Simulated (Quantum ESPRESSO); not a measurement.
**NiSi: single-point calculation**

- system: NiSi (4 atoms in the cell)
- method: Kohn-Sham DFT of a periodic cell, PBE, SG15 PBE 1.2, spin-polarised (Quantum ESPRESSO 7.5)

The structure derives from a Materials Project entry.

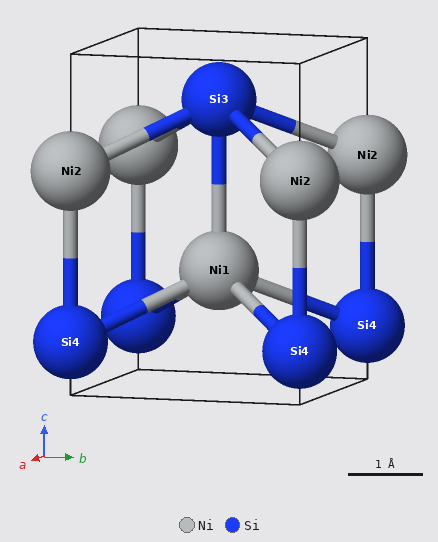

Figure 1. The structure (ball-and-stick view of the cell of the calculation, seen slightly off an axis; atoms are numbered from 1 in the order of the input). An atom can appear more than once, as a periodic image. Near neighbours in the periodic cell (some may lie outside the picture): Ni has 6 Si at 2.34 to 2.37 Å; Si has 6 Ni at 2.34 to 2.37 Å.

### Results in brief

| quantity | value |
| --- | --- |
| outcome | converged |
| space group (tolerance 0.01 Å) | Pmmn (59) |
| electrons treated | 44 |
| free energy | −8606.0562 eV |
| Fermi energy | 16.940 eV |
| gap on the k-point mesh | none (metallic) |
| net moment of the cell | 0.00 μB |
| integrated absolute moment | 0.00 μB |
| pressure | 6.60 GPa |
| largest force (length of the vector) | 0.481 eV/Å |
| hardware | 2 threads of Arm Neoverse V1, 24 GiB of memory available, shared host |
| wall time | 22 s (CPU time 44 s) |
| peak memory | 0.14 GiB |

### Remarks

Points of doubt noted for this run: coarse mesh. The k-point mesh may be coarse for a cell of this size, so the results may not be converged.

### The input
```
&CONTROL
  calculation = 'scf'
  prefix = 'pwscf'
  outdir = './tmp'
  pseudo_dir = './pseudo'
  tprnfor = .true.
  tstress = .true.
  disk_io = 'nowf'
/
&SYSTEM
  ibrav = 0
  nat = 4
  ntyp = 2
  ecutwfc = 70
  nbnd = 34
  occupations = 'smearing'
  smearing = 'fd'
  degauss = 0.00367493
  nspin = 2
  starting_magnetization(1) = 0.0556
  starting_magnetization(2) = 0
/
&ELECTRONS
  conv_thr = 8d-10
  electron_maxstep = 120
  mixing_beta = 0.3
/
ATOMIC_SPECIES
Ni    58.6934 Ni_ONCV_PBE-1.2.upf
Si    28.0850 Si_ONCV_PBE-1.2.upf
CELL_PARAMETERS angstrom
   2.9427706600    0.0000000000    0.0000000000
   0.0000000000    3.2803255400    0.0000000000
   0.0000000000    0.0000000000    4.6774467600
ATOMIC_POSITIONS crystal
Ni     0.5000000000    0.5000000000    0.3424955900
Ni     0.0000000000    0.0000000000    0.6575044100
Si     0.5000000000    0.5000000000    0.8431431600
Si     0.0000000000    0.0000000000    0.1568568400
K_POINTS automatic
3 3 2 0 0 0
```

Command:
```bash
OMP_NUM_THREADS=1 mpirun -n 2 pw.x -in pw.in > pw.out
```

### What the program printed
```
This program is part of the open-source Quantum ESPRESSO suite
     for quantum simulation of materials; please cite
         "P. Giannozzi et al., J. Phys.:Condens. Matter 21 395502 (2009);
         "P. Giannozzi et al., J. Phys.:Condens. Matter 29 465901 (2017);
         "P. Giannozzi et al., J. Chem. Phys. 152 154105 (2020);
          URL
     in publications or presentations arising from this work. More details at

     Message from routine setup:
     using ibrav=0 with symmetry is DISCOURAGED, use correct ibrav instead

     Subspace diagonalization in iterative solution of the eigenvalue problem:
     a serial algorithm will be used

     --------------------
     sticks:   dense  smooth     PW     G-vecs:    dense   smooth      PW
     Min         384     384    107                12060    12060    1859
     Max         385     385    108                12063    12063    1860
     Sum         769     769    215                24123    24123    3719

     Using Slab Decomposition

     bravais-lattice index     =            0
     lattice parameter (alat)  =       5.5610  a.u.
     unit-cell volume          =     304.7045 (a.u.)^3
     number of atoms/cell      =            4
     number of atomic types    =            2
     number of electrons       =        44.00
     number of Kohn-Sham states=           34
     kinetic-energy cutoff     =      70.0000  Ry
     charge density cutoff     =     280.0000  Ry
     scf convergence threshold =      8.0E-10
     mixing beta               =       0.3000
     number of iterations used =            8  plain     mixing
     Exchange-correlation= PBE
                           (   1   4   3   4   0   0   0)

     celldm(1)=   5.561031  celldm(2)=   0.000000  celldm(3)=   0.000000
     celldm(4)=   0.000000  celldm(5)=   0.000000  celldm(6)=   0.000000

     crystal axes: (cart. coord. in units of alat)
               a(1) = (   1.000000   0.000000   0.000000 )
               a(2) = (   0.000000   1.114706   0.000000 )
               a(3) = (   0.000000   0.000000   1.589470 )

     reciprocal axes: (cart. coord. in units 2 pi/alat)
               b(1) = (  1.000000  0.000000  0.000000 )
               b(2) = (  0.000000  0.897097  0.000000 )
               b(3) = (  0.000000  0.000000  0.629140 )

     PseudoPot. # 1 for Ni read from file:
     Ni_ONCV_PBE-1.2.upf
     Pseudo is Norm-conserving, Zval = 18.0
     Generated using ONCVPSP code by D. R. Hamann
     Using radial grid of  602 points,  6 beta functions with:
                l(1) =   0
                l(2) =   0
                l(3) =   1
                l(4) =   1
                l(5) =   2
                l(6) =   2

     PseudoPot. # 2 for Si read from file:
     Si_ONCV_PBE-1.2.upf
     Pseudo is Norm-conserving, Zval =  4.0
     Generated using ONCVPSP code by D. R. Hamann
     Using radial grid of  602 points,  4 beta functions with:
                l(1) =   0
                l(2) =   0
                l(3) =   1
                l(4) =   1

     atomic species   valence    mass     pseudopotential
     Ni               18.00    58.69340     Ni( 1.00)
     Si                4.00    28.08500     Si( 1.00)

     Starting magnetic structure
     atomic species   magnetization
     Ni              0.056
     Si              0.000

      8 Sym. Ops., with inversion, found ( 4 have fractional translation)

   Cartesian axes

     site n.     atom                  positions (alat units)
         1        Ni     tau(   1) = (   0.5000000   0.5573532   0.5443866  )
         2        Ni     tau(   2) = (   0.0000000   0.0000000   1.0450838  )
         3        Si     tau(   3) = (   0.5000000   0.5573532   1.3401511  )
         4        Si     tau(   4) = (   0.0000000   0.0000000   0.2493193  )

     number of k points=     8  Fermi-Dirac smearing, width (Ry)=  0.0037
                       cart. coord. in units 2pi/alat
        k(    1) = (   0.0000000   0.0000000   0.0000000), wk =   0.0555556
        k(    2) = (   0.0000000   0.0000000  -0.3145702), wk =   0.0555556
        k(    3) = (   0.0000000   0.2990324   0.0000000), wk =   0.1111111
        k(    4) = (   0.0000000   0.2990324  -0.3145702), wk =   0.1111111
        k(    5) = (   0.3333333   0.0000000   0.0000000), wk =   0.1111111
        k(    6) = (   0.3333333   0.0000000  -0.3145702), wk =   0.1111111
        k(    7) = (   0.3333333   0.2990324   0.0000000), wk =   0.2222222
        k(    8) = (   0.3333333   0.2990324  -0.3145702), wk =   0.2222222

     Dense  grid:    24123 G-vectors     FFT dimensions: (  30,  36,  48)

     Generating pointlists ...
     new r_m :   0.3274 (alat units)  1.8207 (a.u.) for type    1
     new r_m :   0.3274 (alat units)  1.8207 (a.u.) for type    2

     Initial potential from superposition of free atoms

     starting charge      43.8446, renormalised to      44.0000
     Starting wfcs are random

     Self-consistent Calculation

     iteration #  1     ecut=    70.00 Ry     beta= 0.30
     Davidson diagonalization with overlap
     ethr =  1.00E-02,  avg # of iterations = 10.8

     Threshold (ethr) on eigenvalues was too large:
     Diagonalizing with lowered threshold

     Davidson diagonalization with overlap
     ethr =  2.77E-04,  avg # of iterations =  1.8

     total energy              =    -632.51240392 Ry
     estimated scf accuracy    <       0.12275248 Ry

     total magnetization       =     0.44 Bohr mag/cell
     absolute magnetization    =     0.60 Bohr mag/cell

     iteration #  2     ecut=    70.00 Ry     beta= 0.30
     Davidson diagonalization with overlap
     ethr =  2.79E-04,  avg # of iterations =  1.6

     total energy              =    -632.52383474 Ry
     estimated scf accuracy    <       0.05265951 Ry

     total magnetization       =     0.30 Bohr mag/cell
     absolute magnetization    =     0.54 Bohr mag/cell

     iteration #  3     ecut=    70.00 Ry     beta= 0.30
     Davidson diagonalization with overlap
     ethr =  1.20E-04,  avg # of iterations =  1.0

     total energy              =    -632.53004215 Ry
     estimated scf accuracy    <       0.02224047 Ry

     total magnetization       =     0.26 Bohr mag/cell
     absolute magnetization    =     0.46 Bohr mag/cell

     iteration #  4     ecut=    70.00 Ry     beta= 0.30
     Davidson diagonalization with overlap
     ethr =  5.05E-05,  avg # of iterations =  1.7

     total energy              =    -632.53284188 Ry
     estimated scf accuracy    <       0.00171901 Ry

     total magnetization       =     0.20 Bohr mag/cell
     absolute magnetization    =     0.31 Bohr mag/cell

     iteration #  5     ecut=    70.00 Ry     beta= 0.30
     Davidson diagonalization with overlap
     ethr =  3.91E-06,  avg # of iterations =  4.4

     total energy              =    -632.53323791 Ry
     estimated scf accuracy    <       0.00031883 Ry

     total magnetization       =     0.16 Bohr mag/cell
     absolute magnetization    =     0.24 Bohr mag/cell

     iteration #  6     ecut=    70.00 Ry     beta= 0.30
     Davidson diagonalization with overlap
     ethr =  7.25E-07,  avg # of iterations =  1.5

     total energy              =    -632.53333475 Ry
     estimated scf accuracy    <       0.00008936 Ry

     total magnetization       =     0.14 Bohr mag/cell
     absolute magnetization    =     0.19 Bohr mag/cell

     iteration #  7     ecut=    70.00 Ry     beta= 0.30
     Davidson diagonalization with overlap
     ethr =  2.03E-07,  avg # of iterations =  1.9

     total energy              =    -632.53341313 Ry
     estimated scf accuracy    <       0.00002676 Ry

     total magnetization       =     0.10 Bohr mag/cell
     absolute magnetization    =     0.13 Bohr mag/cell

     iteration #  8     ecut=    70.00 Ry     beta= 0.30
     Davidson diagonalization with overlap
     ethr =  6.08E-08,  avg # of iterations =  1.6

     total energy              =    -632.53343347 Ry
     estimated scf accuracy    <       0.00001232 Ry

     total magnetization       =     0.08 Bohr mag/cell
     absolute magnetization    =     0.10 Bohr mag/cell

     iteration #  9     ecut=    70.00 Ry     beta= 0.30
     Davidson diagonalization with overlap
     ethr =  2.80E-08,  avg # of iterations =  2.0

     total energy              =    -632.53342561 Ry
     estimated scf accuracy    <       0.00000561 Ry

     total magnetization       =     0.06 Bohr mag/cell
     absolute magnetization    =     0.08 Bohr mag/cell

     iteration # 10     ecut=    70.00 Ry     beta= 0.30
     Davidson diagonalization with overlap
     ethr =  1.27E-08,  avg # of iterations =  2.4

     total energy              =    -632.53345958 Ry
     estimated scf accuracy    <       0.00000080 Ry

     total magnetization       =     0.02 Bohr mag/cell
     absolute magnetization    =     0.03 Bohr mag/cell

     iteration # 11     ecut=    70.00 Ry     beta= 0.30
     Davidson diagonalization with overlap
     ethr =  1.81E-09,  avg # of iterations =  2.4

     total energy              =    -632.53346321 Ry
     estimated scf accuracy    <       0.00000026 Ry

     total magnetization       =     0.01 Bohr mag/cell
     absolute magnetization    =     0.01 Bohr mag/cell

     iteration # 12     ecut=    70.00 Ry     beta= 0.30
     Davidson diagonalization with overlap
     ethr =  5.85E-10,  avg # of iterations =  2.1

     total energy              =    -632.53346425 Ry
     estimated scf accuracy    <       0.00000003 Ry

     total magnetization       =     0.00 Bohr mag/cell
     absolute magnetization    =     0.00 Bohr mag/cell

     iteration # 13     ecut=    70.00 Ry     beta= 0.30
     Davidson diagonalization with overlap
     ethr =  5.92E-11,  avg # of iterations =  2.0

     total energy              =    -632.53346419 Ry
     estimated scf accuracy    <       0.00000001 Ry

     total magnetization       =     0.00 Bohr mag/cell
     absolute magnetization    =     0.00 Bohr mag/cell

     iteration # 14     ecut=    70.00 Ry     beta= 0.30
     Davidson diagonalization with overlap
     ethr =  2.64E-11,  avg # of iterations =  2.8

     Magnetic moment per site  (integrated on atomic sphere of radius R)
     atom   1 (R=0.327)  charge= 16.5095  magn=  0.0001
     atom   2 (R=0.327)  charge= 16.5095  magn=  0.0001
     atom   3 (R=0.327)  charge=  1.8180  magn=  0.0000
     atom   4 (R=0.327)  charge=  1.8180  magn=  0.0000

     End of self-consistent calculation

 ------ SPIN UP ------------

          k = 0.0000 0.0000 0.0000 (  2993 PWs)   bands (ev):

   -86.8704 -86.8610 -47.3758 -47.3474 -47.2758 -47.2377 -47.1611 -47.1324
     3.0531   8.9255  10.5681  12.9315  13.3758  14.2027  14.2757  14.3523
    14.4778  14.4842  14.8690  15.1301  15.1786  15.8749  18.4905  19.9067
    22.4239  22.7042  24.5388  25.0235  25.0767  26.1220  27.7593  28.2888
    30.6883  30.7107

          k = 0.0000 0.0000-0.3146 (  3008 PWs)   bands (ev):

   -86.8704 -86.8610 -47.3752 -47.3480 -47.2756 -47.2378 -47.1610 -47.1324
     3.8186   6.3999  11.6685  13.1686  13.1987  14.1047  14.1568  14.2890
    14.3209  14.3991  14.5056  15.0805  18.2822  18.8869  19.2577  19.5865
    20.1159  20.8252  21.8157  22.5121  25.6412  27.6532  28.8044  30.6603
    30.7930  31.1201

          k = 0.0000 0.2990 0.0000 (  3024 PWs)   bands (ev):

   -86.8679 -86.8632 -47.3714 -47.3582 -47.2655 -47.2476 -47.1537 -47.1393
     4.5254   8.3180  11.0760  11.6578  13.2963  13.3183  13.8887  14.0932
    14.2139  14.5568  14.7669  15.0374  15.0902  15.2270  19.0263  19.1759
    20.4294  23.7536  24.0208  26.7508  26.9766  27.6883  28.7715  29.1940
    29.4593  31.2626

          k = 0.0000 0.2990-0.3146 (  3028 PWs)   bands (ev):

   -86.8679 -86.8632 -47.3712 -47.3587 -47.2654 -47.2476 -47.1536 -47.1394
     5.2144   7.7673   9.4366  11.5093  12.8797  13.6853  13.8427  13.9720
    14.3315  14.8140  15.0348  15.1203  15.4708  15.4993  21.1684  21.4167
    21.8875  23.4310  23.7980  24.8333  25.3239  26.1968  26.7315  27.2382
    29.1409  30.1894

          k = 0.3333 0.0000 0.0000 (  3031 PWs)   bands (ev):

   -86.8673 -86.8626 -47.3689 -47.3550 -47.2651 -47.2461 -47.1652 -47.1511
     4.8913   9.4753  11.1009  11.8403  13.3895  13.5688  13.6846  13.8093
    14.0535  14.4134  14.5873  14.8456  15.4836  15.8629  18.5947  19.8699
    20.1885  21.5092  22.8076  25.3723  25.9607  26.9521  27.0047  27.1037
    29.7723  31.1634

          k = 0.3333 0.0000-0.3146 (  3016 PWs)   bands (ev):

   -86.8673 -86.8626 -47.3687 -47.3553 -47.2651 -47.2462 -47.1651 -47.1511
     5.5723   8.2442  10.4220  12.1712  12.8444  12.9529  13.4189  13.9044
    14.5429  14.8180  14.8362  15.0834  15.7745  16.5893  19.1911  20.8515
    21.8556  21.9983  22.0875  23.4740  25.0982  25.4091  26.9617  27.9087
    28.9204  30.5057

          k = 0.3333 0.2990 0.0000 (  3005 PWs)   bands (ev):

   -86.8660 -86.8637 -47.3651 -47.3579 -47.2655 -47.2557 -47.1598 -47.1529
     6.2611   9.4397  11.1075  12.2066  12.8202  12.9692  13.4572  13.6897
    14.0662  14.1970  14.8436  15.2850  15.6457  15.9902  17.1345  18.6297
    19.7275  20.3455  21.3696  22.0316  24.7195  25.8831  29.0372  32.0654
    32.7838  32.8891

          k = 0.3333 0.2990-0.3146 (  3000 PWs)   bands (ev):

   -86.8660 -86.8637 -47.3650 -47.3581 -47.2654 -47.2557 -47.1598 -47.1529
     6.9044   9.1959  10.8549  11.5637  11.6990  13.2403  13.4154  13.4821
    14.1372  14.3223  15.1767  15.3672  15.6227  16.5127  16.9434  18.3289
    18.6826  21.7207  23.3665  23.8942  26.1379  27.6370  28.1628  28.7749
    29.4052  31.6807

 ------ SPIN DOWN ----------

          k = 0.0000 0.0000 0.0000 (  2993 PWs)   bands (ev):

   -86.8703 -86.8609 -47.3756 -47.3472 -47.2757 -47.2376 -47.1610 -47.1322
     3.0531   8.9256  10.5680  12.9316  13.3759  14.2029  14.2756  14.3523
    14.4779  14.4843  14.8691  15.1301  15.1786  15.8750  18.4907  19.9068
    22.4241  22.7043  24.5390  25.0235  25.0767  26.1221  27.7593  28.2889
    30.6884  30.7107

          k = 0.0000 0.0000-0.3146 (  3008 PWs)   bands (ev):

   -86.8703 -86.8609 -47.3751 -47.3478 -47.2756 -47.2377 -47.1609 -47.1323
     3.8187   6.3999  11.6685  13.1687  13.1987  14.1048  14.1569  14.2892
    14.3209  14.3992  14.5058  15.0805  18.2824  18.8870  19.2578  19.5865
    20.1161  20.8253  21.8157  22.5122  25.6412  27.6532  28.8045  30.6604
    30.7931  31.1202

          k = 0.0000 0.2990 0.0000 (  3024 PWs)   bands (ev):

   -86.8678 -86.8631 -47.3712 -47.3581 -47.2655 -47.2475 -47.1536 -47.1392
     4.5255   8.3180  11.0761  11.6578  13.2964  13.3184  13.8887  14.0932
    14.2140  14.5569  14.7669  15.0375  15.0902  15.2270  19.0264  19.1760
    20.4295  23.7536  24.0210  26.7509  26.9767  27.6883  28.7716  29.1940
    29.4593  31.2627

          k = 0.0000 0.2990-0.3146 (  3028 PWs)   bands (ev):

   -86.8678 -86.8631 -47.3710 -47.3585 -47.2653 -47.2475 -47.1535 -47.1392
     5.2145   7.7673   9.4366  11.5093  12.8798  13.6854  13.8428  13.9721
    14.3316  14.8141  15.0349  15.1204  15.4709  15.4994  21.1685  21.4168
    21.8876  23.4310  23.7981  24.8333  25.3240  26.1968  26.7316  27.2382
    29.1410  30.1893

          k = 0.3333 0.0000 0.0000 (  3031 PWs)   bands (ev):

   -86.8672 -86.8625 -47.3688 -47.3548 -47.2651 -47.2460 -47.1651 -47.1510
     4.8914   9.4754  11.1010  11.8403  13.3895  13.5688  13.6847  13.8094
    14.0536  14.4134  14.5873  14.8457  15.4837  15.8631  18.5948  19.8700
    20.1886  21.5092  22.8077  25.3724  25.9607  26.9521  27.0047  27.1037
    29.7724  31.1635

          k = 0.3333 0.0000-0.3146 (  3016 PWs)   bands (ev):

   -86.8672 -86.8625 -47.3685 -47.3552 -47.2650 -47.2461 -47.1650 -47.1510
     5.5724   8.2442  10.4221  12.1712  12.8444  12.9529  13.4189  13.9044
    14.5430  14.8181  14.8363  15.0835  15.7746  16.5894  19.1913  20.8516
    21.8557  21.9984  22.0876  23.4741  25.0982  25.4091  26.9618  27.9088
    28.9205  30.5057

          k = 0.3333 0.2990 0.0000 (  3005 PWs)   bands (ev):

   -86.8659 -86.8636 -47.3649 -47.3578 -47.2654 -47.2556 -47.1597 -47.1527
     6.2611   9.4397  11.1076  12.2066  12.8203  12.9693  13.4573  13.6898
    14.0661  14.1971  14.8437  15.2851  15.6458  15.9902  17.1346  18.6298
    19.7277  20.3456  21.3697  22.0317  24.7196  25.8831  29.0373  32.0655
    32.7839  32.8891

          k = 0.3333 0.2990-0.3146 (  3000 PWs)   bands (ev):

   -86.8659 -86.8636 -47.3648 -47.3580 -47.2653 -47.2556 -47.1597 -47.1528
     6.9045   9.1960  10.8549  11.5637  11.6990  13.2403  13.4155  13.4821
    14.1373  14.3224  15.1768  15.3673  15.6227  16.5128  16.9435  18.3289
    18.6827  21.7208  23.3666  23.8943  26.1379  27.6370  28.1628  28.7749
    29.4053  31.6807

     the Fermi energy is    16.9396 ev

!    total energy              =    -632.53346434 Ry
     estimated scf accuracy    <          3.6E-10 Ry
     smearing contrib. (-TS)   =      -0.00129906 Ry
     internal energy E=F+TS    =    -632.53216528 Ry

     The total energy is F=E-TS. E is the sum of the following terms:
     one-electron contribution =    -394.50420965 Ry
     hartree contribution      =     219.84722178 Ry
     xc contribution           =     -65.75589581 Ry
     ewald contribution        =    -392.11928159 Ry

     total magnetization       =     0.00 Bohr mag/cell
     absolute magnetization    =     0.00 Bohr mag/cell

     convergence has been achieved in  14 iterations

     Forces acting on atoms (cartesian axes, Ry/au):

     atom    1 type  1   force =     0.00000000    0.00000000    0.00813958
     atom    2 type  1   force =     0.00000000    0.00000000   -0.00813958
     atom    3 type  2   force =     0.00000000    0.00000000   -0.01871533
     atom    4 type  2   force =     0.00000000    0.00000000    0.01871533

     Total force =     0.028862     Total SCF correction =     0.000039

     Computing stress (Cartesian axis) and pressure

          total   stress  (Ry/bohr**3)                   (kbar)     P=       66.01
   0.00043280   0.00000000   0.00000000           63.67        0.00        0.00
   0.00000000   0.00032326   0.00000000            0.00       47.55        0.00
   0.00000000   0.00000000   0.00059009            0.00        0.00       86.80

=------------------------------------------------------------------------------=
   JOB DONE.
=------------------------------------------------------------------------------=
```

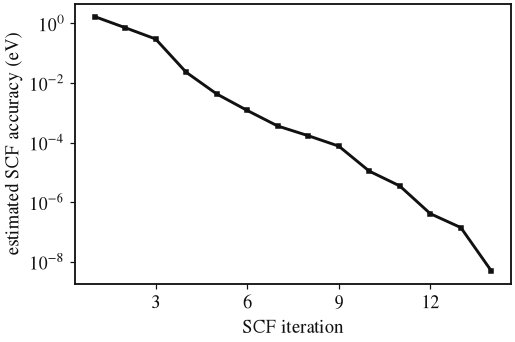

Figure 2. Convergence of the self-consistent field: estimated SCF accuracy against the iteration. The field takes 14 iterations in all.

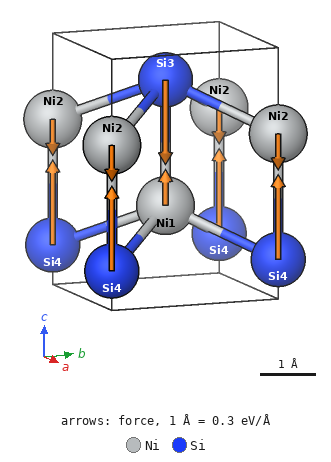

Figure 3. Forces on the atoms as orange arrows (ball-and-stick view of the cell of the calculation, seen slightly off an axis; atoms are numbered from 1 in the order of the input). The largest act on Si3, Si4 (0.48 eV/Å); Ni1, Ni2 (0.21 eV/Å). 
